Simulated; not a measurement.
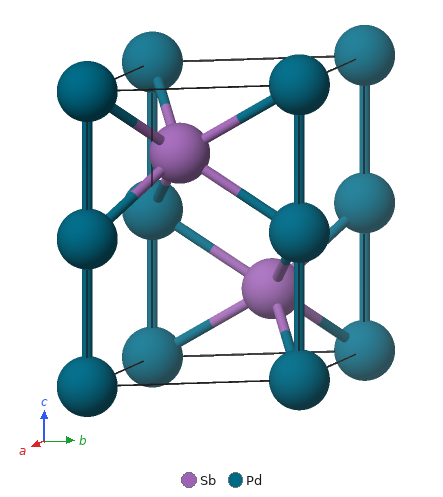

The crystal in a ball-and-stick representation, seen slightly off an axis. The conventional unit cell is drawn as a box. Cell: a = 4.15 Å, b = 4.15 Å, c = 5.68 Å, α = 90.00°, β = 90.00°, γ = 120.00°.

The starting point was a structure as deposited in the Crystallography Open Database. Earlier steps of the study may have refined or changed the cell and positions. The program was used for an electronic-structure calculation on it.

Q: Summary of the structure:

A: The material is SbPd. The lattice is primitive hexagonal and the space group P6_3/mmc (No. 194). Type of structure: nickel arsenide (NiAs) type. Atoms per cell: 4 (2 Sb, 2 Pd). Around each Sb lie six Pd at about 2.8 Å. The neighbours of Pd are six Sb and two Pd in a distorted cubic arrangement (about 2.8 Å to Sb, 2.8 Å to Pd). The bonds build a three-dimensional framework.

Calculation details: DFT PBE, scalar-relativistic, plane waves, PAW; cutoff 420 eV, Brillouin-zone sampling on a 12×12×8 mesh, Gaussian smearing of 0.1 eV, no spin polarisation.

Q: Classify it as metallic or gapped, with the value.

A: No gap: in this calculation bands cross the Fermi level.

Q: State the Bader charges by element.

A: Sb +0.43 e; Pd -0.43 e.

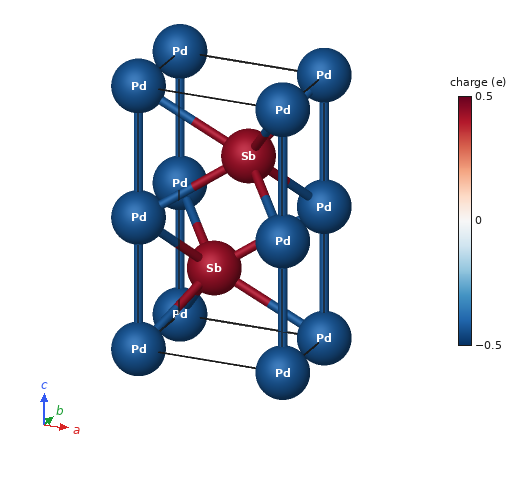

The atoms coloured by those charges. The run's cell of 4 atoms is drawn.

Q: Is this the optimised geometry for these settings?

A: Yes. All forces vanish to within 0.01 eV/Å. The pressure is 0.0 GPa, close to zero.

The PBE single point behind this (4 atoms in its input) took 68 s on one thread of Intel Xeon Platinum 8375C (Ice Lake). Command: `dft run input.yaml --threads 1 --pin off --max-ram 2560MiB --backend cpu --events-out ev --progress --plain --runs-dir out`. The host was shared with other jobs. The program was a development build.
